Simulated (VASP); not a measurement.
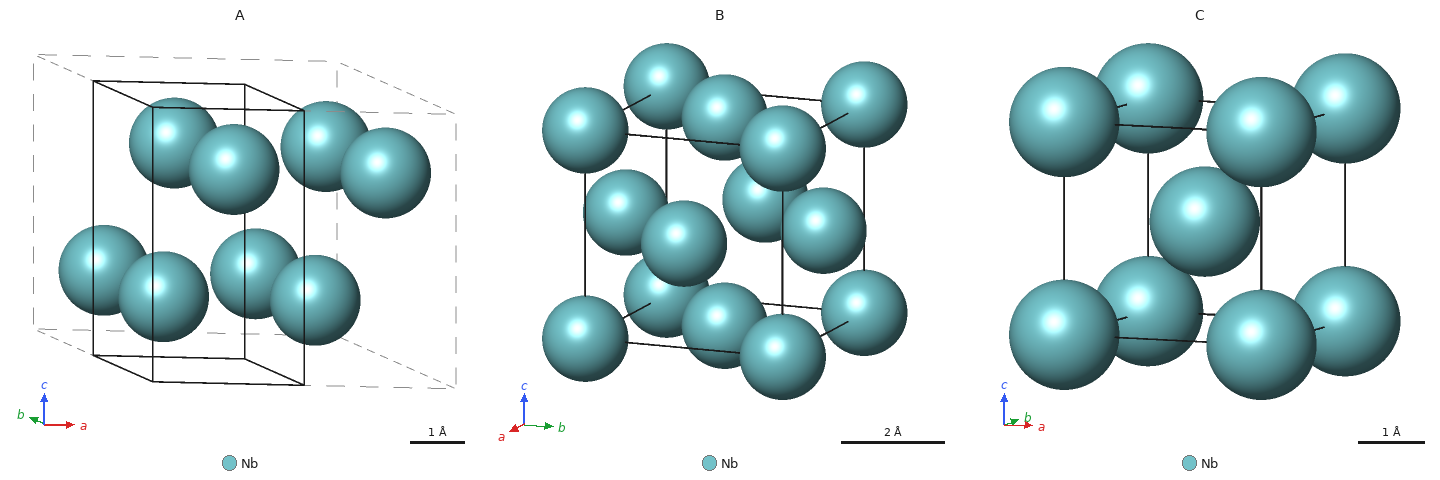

Three structures of Nb, each relaxed (cell and atoms) at zero pressure; conventional cells in solid outline, small ones repeated, each panel with its own scale. Alike in all runs: VASP 6.6.1; functional PBEsol; VASP's PAW PBE potentials, release 64 (Nb_sv); cutoff 600 eV; occupations gaussian, width 0.1 eV; no spin polarisation; no spin-orbit coupling.

Question: Give the type and space group of each panel.

Answer: A: hexagonal close-packed (Mg type), P6₃/mmc; B: face-centred cubic (Cu type), Fm-3m; C: body-centred cubic (W type), Im-3m.

Question: Rank them by energy, lowest first.

Answer: C, then A (+310 meV/atom) and B (+345 meV/atom), static energies at zero smearing.

Question: Collect the results in a table.

Answer:
| panel | space group | E − E(lowest) (meV/atom) | volume (Å³/atom) |
| --- | --- | --- | --- |
| C | Im-3m | 0 | 17.5 |
| A | P6₃/mmc | 310 | 18.0 |
| B | Fm-3m | 345 | 18.1 |

The starts are database entries or structure types tried for this composition, and the most stable form need not be among them.

Run times: 3 timed runs behind this (PBEsol cell relaxation) took 39 s to 6.9 min of wall time each, on one MPI rank of Intel Xeon 6975P-C (Granite Rapids) or Intel Xeon Platinum 8259CL (Skylake/Cascade Lake). Launch command: `mpirun -np 1 vasp_std > vasp.out`. The hosts were shared with other jobs, which can slow a run.
